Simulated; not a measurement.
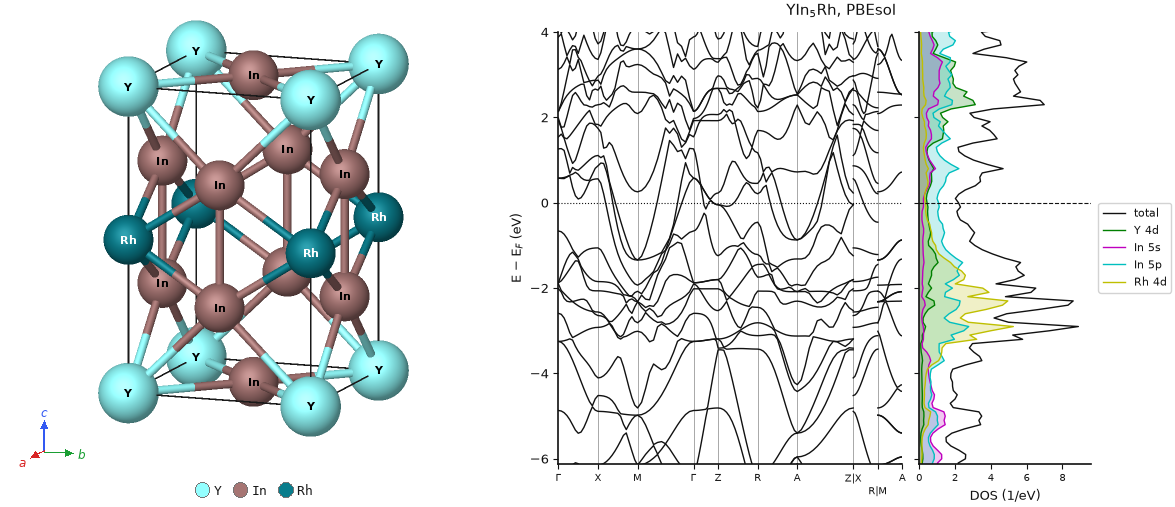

Band structure and density of states, beside the structure. Energies are counted from the Fermi level. The partial curves are projected on Löwdin-orthogonalised atomic shells.

Structure: YIn$_{5}$Rh, space group P4/mmm (No. 123), 7 atoms in the cell.

Method: DFT PBEsol, scalar-relativistic, plane waves, PAW, no spin polarisation, 8×8×6 k mesh, 420 eV cutoff, Gaussian smearing of 0.1 eV.

Is there a gap at the Fermi level?

Answer. A metal: 3 bands cross the Fermi level along this path.

What is the density of states at the Fermi level?

Answer. The density of states at the Fermi level is about 2.2 per eV and cell (mean within 0.25 eV), or 0.31 per atom.

What carries the states at the Fermi level?

Answer. By projected weight, the states within 0.3 eV of the Fermi level are In 5p (50 %), Y 4d (20 %) and Rh 4d (15 %).

Which levels at Γ lie nearest to the Fermi level?

Answer. At Γ the nearest levels lie 0.66 eV below and 0.58 eV above the Fermi level.

Where is the centre of the Rh 4d band?

Answer. Over the range shown, the centre of the Rh 4d weight lies 2.0 eV below the Fermi level, and about 85 % of the shell is filled.

A run of the PBEsol single point behind this (7 atoms in its input) took 41 s on 2 threads of AMD EPYC 9R45 (Zen 5), with a peak memory of 1.1 GiB. Command: `dft run input.yaml --threads 2 --pin off --max-ram 5120MiB --backend cpu --events-out ev --progress --plain --runs-dir out`. The host was shared, so the time is rough. The program was a development build.
